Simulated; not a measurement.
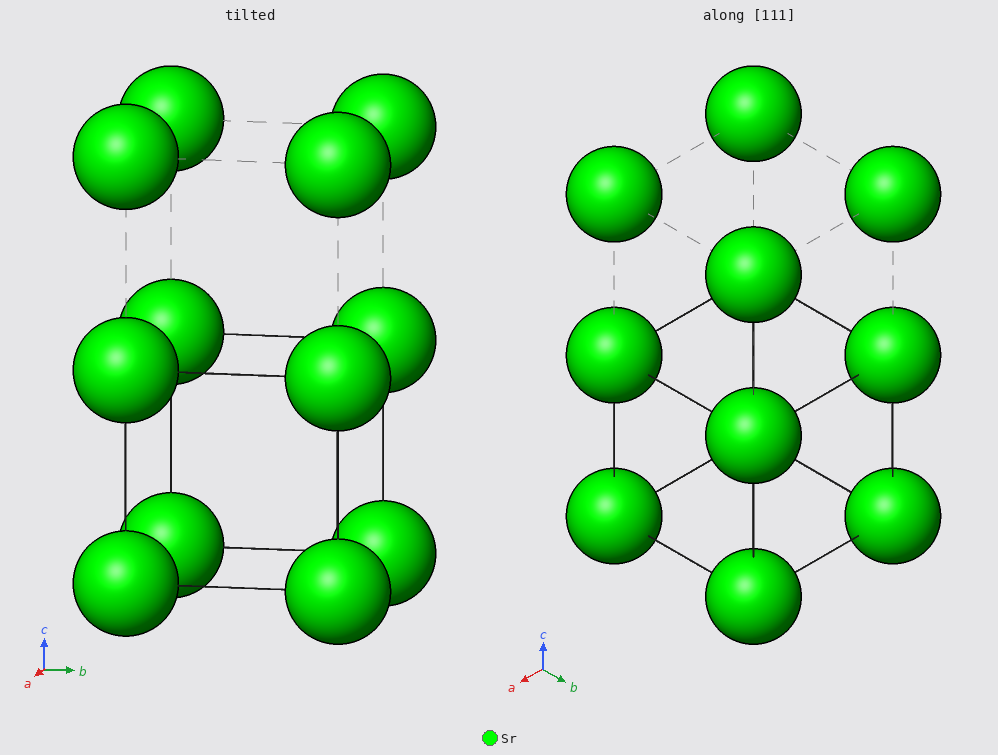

A spheres-only rendering, viewed slightly off an axis and along [111]. The structure is repeated 1×1×2 times; solid lines mark one conventional unit cell.

Describe the arrangement of the atoms.

- The element is strontium.
- The space group is Pm-3m (No. 221); the lattice is primitive cubic.
- Its structure type: simple cubic (α-Po type).
- The cell holds one atom.
- Each Sr atom is coordinated by six Sr in an octahedral arrangement.

The structure comes from a structure listed in the Materials Project, with elements exchanged, so it need not be a known form of the compound. The cell was then strained or its atoms displaced on purpose. A calculation with the program used it as input.

The PBEsol single point behind this took 5.5 s (wall time) on one thread (processor not recorded). The program was a development build.
